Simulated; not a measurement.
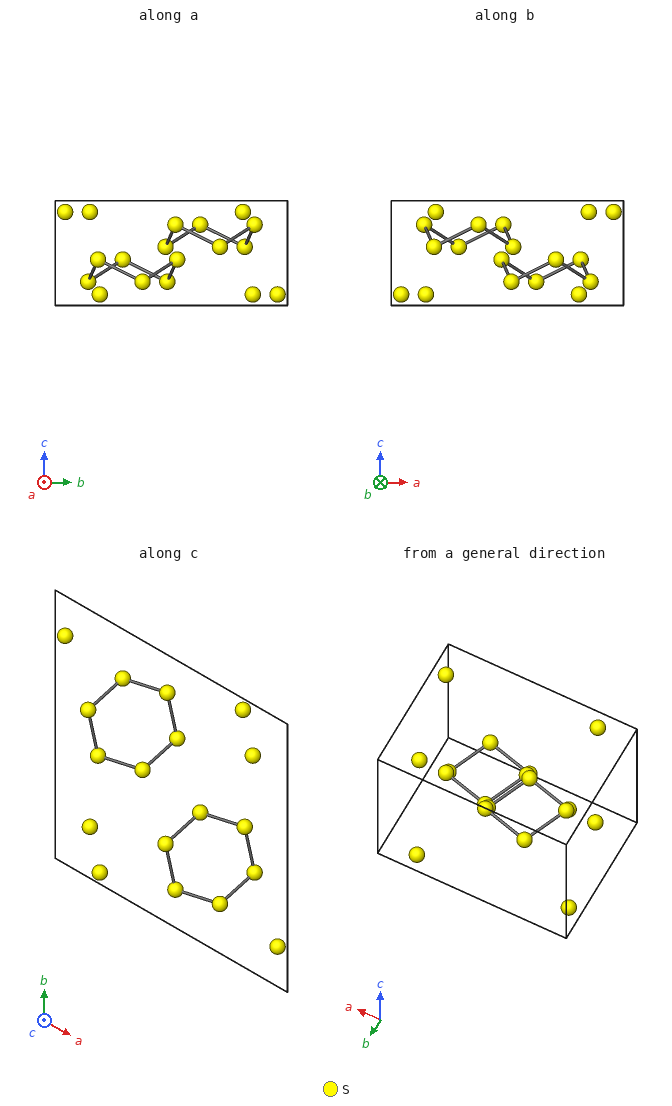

The figure gives a ball-and-stick picture of the atoms, viewed along the a axis, along the b axis, along the c axis and from a general direction. The outline marks the conventional unit cell.

**What is the cell content?**

18 (sulfur), counting shared atoms by their share.

**State the lattice type.**

Rhombohedral (trigonal R) lattice; the crystal system is trigonal.

**Name the space group.**

R-3 (No. 148), with S on 18f.

**What kind of network do the bonds form?**

The bonds build separate S6 groups.

Provenance: a structure listed in the Materials Project. Earlier steps of the study may have refined or changed the cell and positions. It went into a calculation with the program.

Run time: the PBE single point behind this (6 atoms in its input) took 2.3 s of wall time on 4 threads of Arm Neoverse V1, with a peak memory of 0.47 GiB. The host was shared, and the program was a development build.
